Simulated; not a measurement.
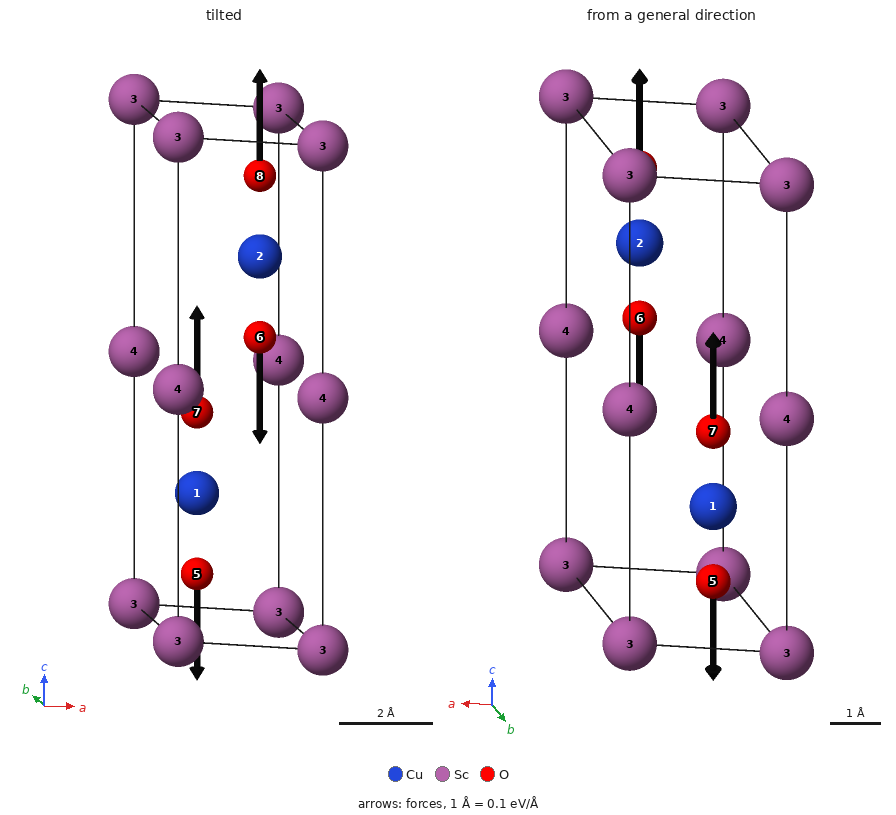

Drawn in the spheres-only manner and seen slightly off an axis and from a general direction. The wireframe shows the simulation cell. The arrows are the computed forces on the atoms.

System: ScCuO2. Method used: DFT, PAW plane waves, r2SCAN+U. It ran with plane waves up to 500 eV, a 9×9×3 mesh of k-points, Gaussian smearing of 0.29 eV, U_eff = 2.11 eV on Cu d, no spin polarisation.

Are the atoms in equilibrium?

No. The atoms still feel forces of up to about 0.21 eV/Å, far above a usual threshold of 0.01 to 0.03 eV/Å.

Find the atom with the largest force.

All O atoms, about 0.21 eV/Å.

About the cell: it is a measured structure from the Crystallography Open Database, scaled to 96.6 % of the listed volume, and it is unrelaxed. A calculation with the program used it as input.

Run time: the run behind this (8 atoms in its input) needed 2.5 min (wall time) on one thread (processor not recorded). The program was a development build.
